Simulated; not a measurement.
Here is a crystal structure:

```
Ga P
1.0
     5.29118    0.00000    0.00000
     0.00000    5.29118    0.00000
     0.00000    0.00000    5.29118
Ga P
4 4
Direct
  0.00000 0.00000 0.00000
  0.00000 0.50000 0.50000
  0.50000 0.00000 0.50000
  0.50000 0.50000 0.00000
  0.25000 0.25000 0.25000
  0.25000 0.75000 0.75000
  0.75000 0.25000 0.75000
  0.75000 0.75000 0.25000
```

Question: Summarise the structure in words.

Answer: The material is GaP. It takes space group F-43m (No. 216) on a face-centred cubic lattice. In terms of structure types, this is zinc blende (sphalerite type). Atoms per cell: 8 (4 Ga, 4 P). The polyhedra are GaP4 tetrahedra; they share corners. The neighbours of Ga are four P in a tetrahedral arrangement at 2.29 Å. About every P there are four Ga in a tetrahedral arrangement at 2.29 Å. The bonds build a three-dimensional framework.

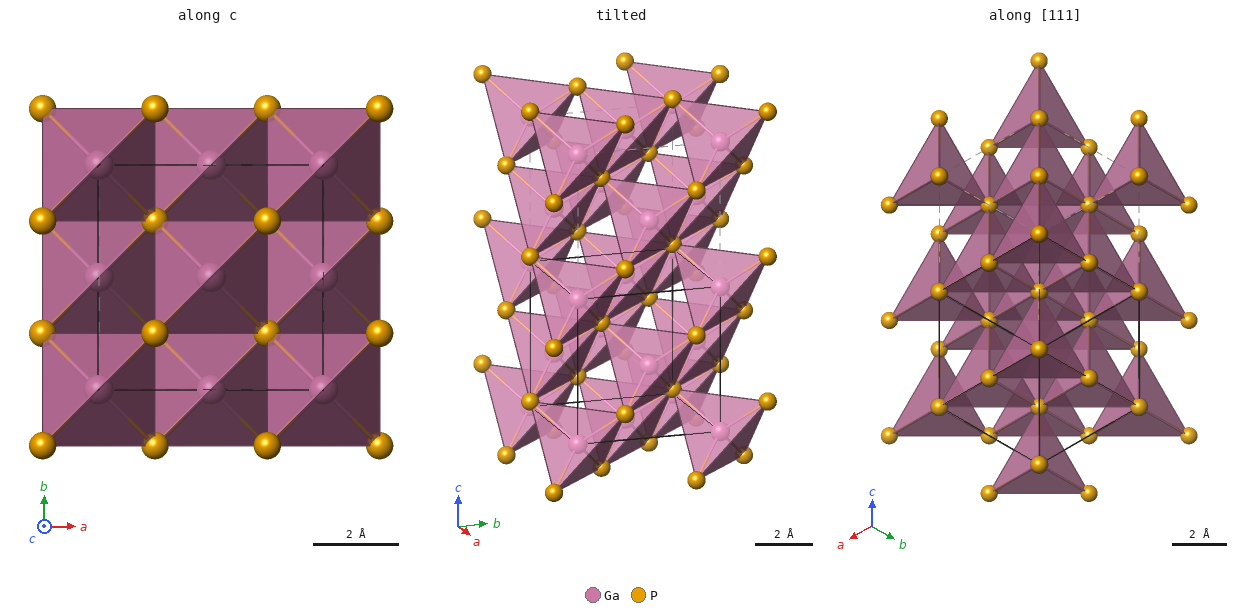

The image is a polyhedral drawing of a crystal, viewed along the c axis, slightly off an axis and along [111]. 1×1×2 cells are drawn; the solid outline is the conventional unit cell. Some atoms of the next cells are drawn as well. Colours: gallium pink, phosphorus orange.

Provenance: a structure as deposited in the Crystallography Open Database. The cell was then strained or its atoms displaced on purpose. It went into a calculation with the program.

Timing: the PBE phonon run behind this needed 91 s (wall time) on one thread of Arm Neoverse V1, with a peak memory of 0.61 GiB. The command was `dft run input.yaml --threads 1 --pin off --max-ram 3072MiB --backend cpu --events-out ev --progress --plain --runs-dir out`. The host was shared, and the program was a development build.
